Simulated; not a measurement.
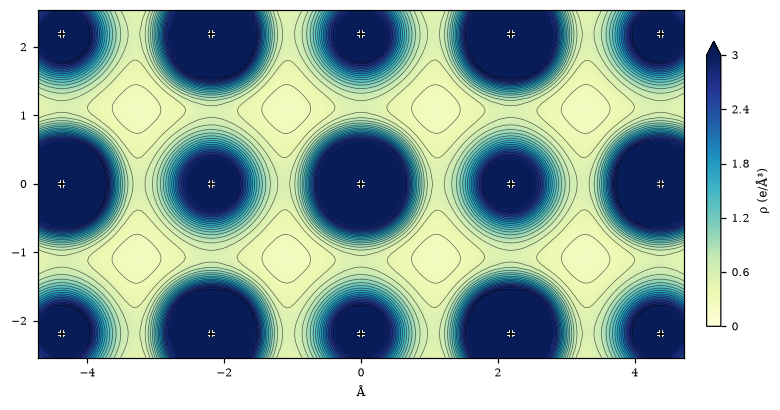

The valence electron density on a plane through atoms (crosses mark nuclei in the plane).

All numbers below come from an electronic-structure code, DFT PBEsol, scalar-relativistic, plane waves, PAW.

Candidates:
A. Si2Mo (slab), a = 4.51 Å, b = 4.51 Å, c = 26.06 Å, α = 90.00°, β = 90.00°, γ = 90.00°. Computed without spin polarisation.
B. TaN, a = 4.38 Å, b = 4.38 Å, c = 4.38 Å, α = 90.00°, β = 90.00°, γ = 90.00°. Space group Fm-3m.
C. YIn3, a = 4.56 Å, b = 4.56 Å, c = 4.56 Å, α = 90.00°, β = 90.00°, γ = 90.00°. Space group Pm-3m.

**Which system is this?**

Candidate B: TaN on the (010) plane of the conventional cell, which holds Ta and N. Ta–N (2.19 Å): ρ is about 0.56 e/Å³ halfway. Ta–Ta (3.09 Å): ρ at the midpoint is about 0.24 e/Å³.

Time and hardware: 3 timed runs behind this took 2.1 s to 15 min of wall time each, on 1 to 2 threads of Arm Neoverse V1 or Intel Xeon Platinum 8259CL (Skylake/Cascade Lake). Shared hosts; development build.
